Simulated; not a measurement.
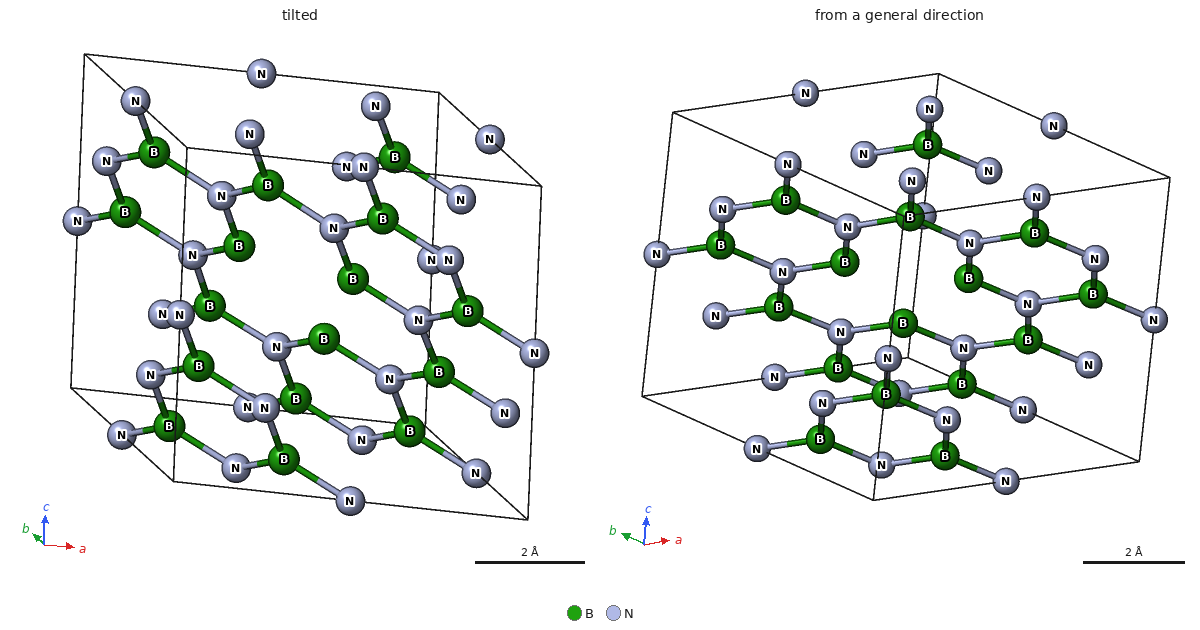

This ball-and-stick model is shown slightly off an axis and from a general direction. Atoms at the boundary of the supercell (the box) are drawn once for each face, edge or corner they touch. The host is BN, in a cell of 32 sites, and the cell carries a charge of +1.

What defect is present?

Answer. A nitrogen vacancy. Around the empty site lie three B at about 1.4 Å.

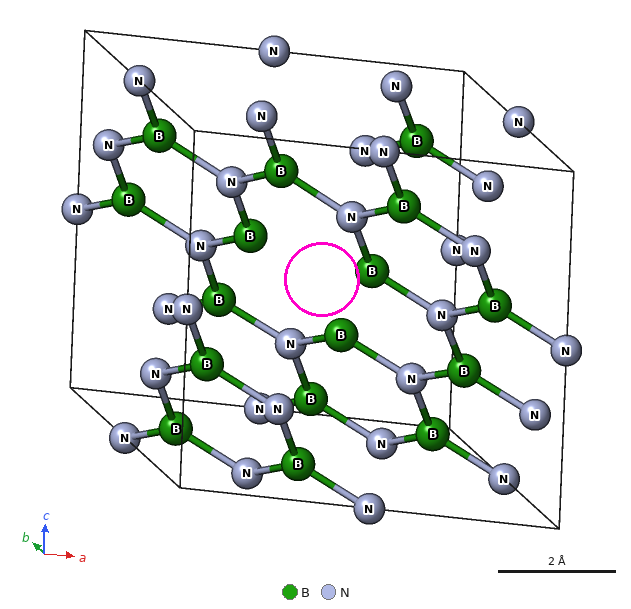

The same cell with a ring at the defect's site.

The atoms were relaxed in the host's cell with the program, DFT PBE+D3(BJ), scalar-relativistic, plane waves, PAW.

The PBE+D3(BJ) relaxation behind this (31 atoms in its input) took 25 s of wall time on 4 threads of AMD EPYC 7R43 (Zen 3), with a peak memory of 0.82 GiB. The machine was shared, so the time is rough. The program was a development build.
